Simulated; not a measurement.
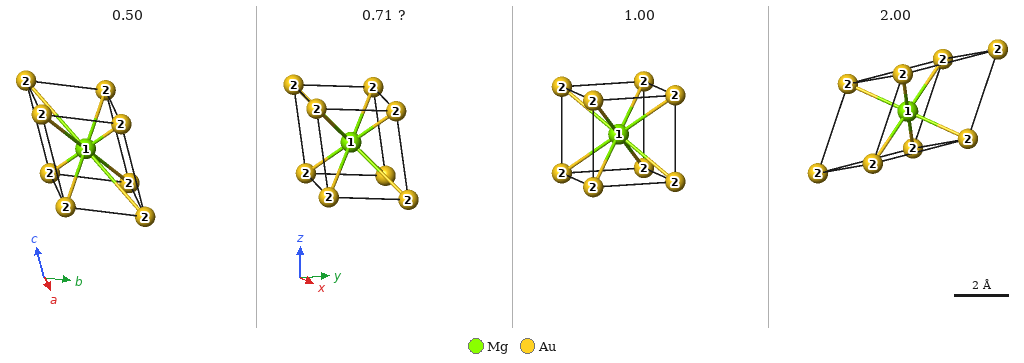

Energy scan for a crystal of MgAu (Pm-3m), in which the ratio of the cell's length along [111] to its lengths across, counted as 1 for the reference, is changed at fixed volume (a trigonal path), with the atoms kept at their fractional coordinates. x, y and z are the Cartesian axes of the input. A ball-and-stick model of the cell of the calculation, seen slightly off an axis.

Theory: DFT PBEsol, scalar-relativistic, plane waves, PAW. (plane-wave cutoff 420 eV; k-point mesh 16 × 16 × 16; occupations gaussian; smearing width 0.15 eV; no spin polarisation). Energies (free energies at the smearing named) are counted from the cell as listed in its source, which wasn't relaxed.

```
axial ratio over its reference value  E − E(ref) (meV/atom)
                                0.50                   5485
                                0.60                   2244
                                0.71                      ?
                                0.85                    140
                                0.93                     24
                                1.00                      0
                                1.08                     22
                                1.20                    102
                                1.41                    257
                                1.70                    378
                                2.00                    405
```

### Fill in the missing row.

A straight line between the two neighbours gives 1318 meV/atom. A cubic through the four nearest rows (0.50, 0.60, 0.85, 0.93) gives, with Lagrange weights, (−0.2251)(5485) + (0.7840)(2244) + (0.7260)(140) + (−0.2849)(24) = 619 meV/atom. The calculation gives 791 meV/atom, so the cubic is 172 meV/atom too low and the straight line 527 meV/atom too high, as the curve bends upwards here.

The whole profile:

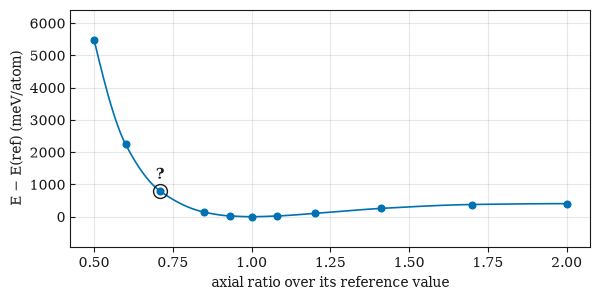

Timing: 11 of the runs behind this (PBEsol single point; inputs of 2 atoms) needed 4 to 13 s of wall time each (median 9.5 s), on one thread of Arm Neoverse V2. Launch command: `dft run input.yaml --threads 1 --pin off --max-ram 2560MiB --backend cpu --events-out ev --progress --plain --runs-dir out`. The hosts were shared, so the times are rough. The program was a development build.
